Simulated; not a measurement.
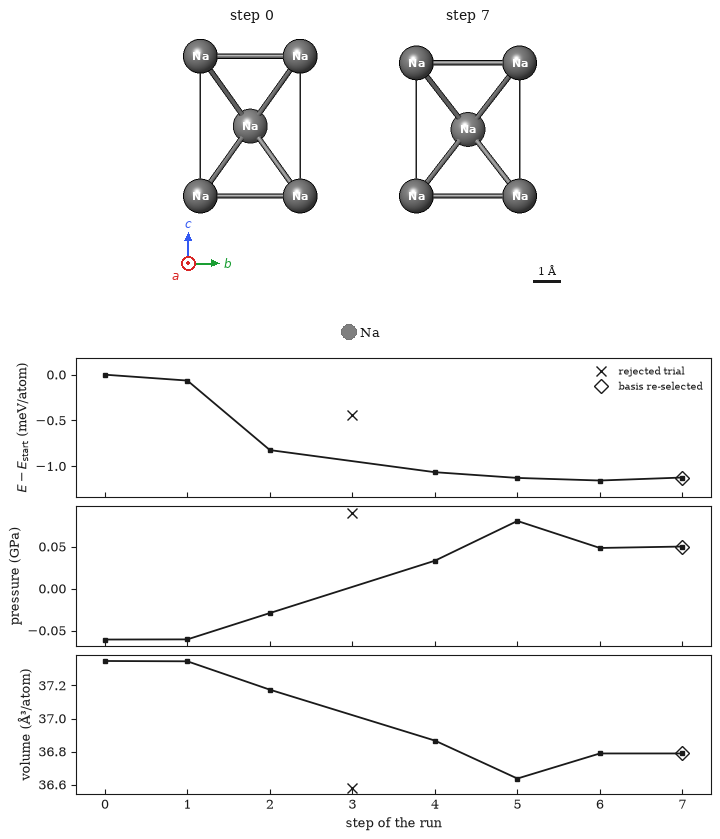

First and last geometry of a relaxation of a crystal of Na (set up in Immm), with the history of the run. A ball-and-stick model of the cell of the calculation, seen along the a axis.

Case: uniaxial strain along a of +2.0 %; b, c and atoms relaxed.

All numbers below come from DFT PBE, scalar-relativistic, plane waves, PAW. (plane-wave cutoff 420 eV; k-point mesh 12 × 12 × 8; occupations gaussian; smearing width 0.1 eV; no spin polarisation; cell relaxed at fixed a, angles; force threshold 0.008 eV/Å; at most 40 steps)

### Did the run converge, and what did it change?

It converged. The energy falls by 1.1 meV per atom in 5 accepted moves (7 points after the start). All forces vanish by symmetry, so only the cell relaxes. Pressure: −0.06 GPa at the start and 0.05 GPa at the end. The line search rejected the trial step at point 3 of the run, counted from 0. At 1 point the geometry stayed and the basis and grid were re-selected for the new cell (energy shift of less than 0.05 meV per atom at most each time). The atoms keep their places relative to the cell (all moves are under 0.005 Å). The volume changes by −1.5 %, with a unchanged at 3.826 Å, b 3.732 → 3.862 Å (+3.5 %), c 5.231 → 4.980 Å (−4.8 %). Some distances before and after: Na–Na 3.732 → 3.862 Å, Na–Na 3.739 → 3.686 Å. The space group, which depends on the tolerance, stays Immm (No. 71).

```json
{"step": "0", "E − E(0), meV/atom": "0.00", "pressure, GPa": "-0.06", "volume, Å³/atom": "37.348", "note": ""}
{"step": "1", "E − E(0), meV/atom": "-0.06", "pressure, GPa": "-0.06", "volume, Å³/atom": "37.346", "note": ""}
{"step": "2", "E − E(0), meV/atom": "-0.82", "pressure, GPa": "-0.03", "volume, Å³/atom": "37.174", "note": ""}
{"step": "3", "E − E(0), meV/atom": "-0.44", "pressure, GPa": "0.09", "volume, Å³/atom": "36.580", "note": "rejected"}
{"step": "4", "E − E(0), meV/atom": "-1.07", "pressure, GPa": "0.03", "volume, Å³/atom": "36.867", "note": ""}
{"step": "5", "E − E(0), meV/atom": "-1.13", "pressure, GPa": "0.08", "volume, Å³/atom": "36.637", "note": ""}
{"step": "6", "E − E(0), meV/atom": "-1.16", "pressure, GPa": "0.05", "volume, Å³/atom": "36.789", "note": ""}
{"step": "7", "E − E(0), meV/atom": "-1.12", "pressure, GPa": "0.05", "volume, Å³/atom": "36.789", "note": "same geometry, new basis"}
```

Run time: the PBE cell relaxation behind this (2 atoms in its input) needed 66 s on one thread (processor not recorded). The program was a development build.
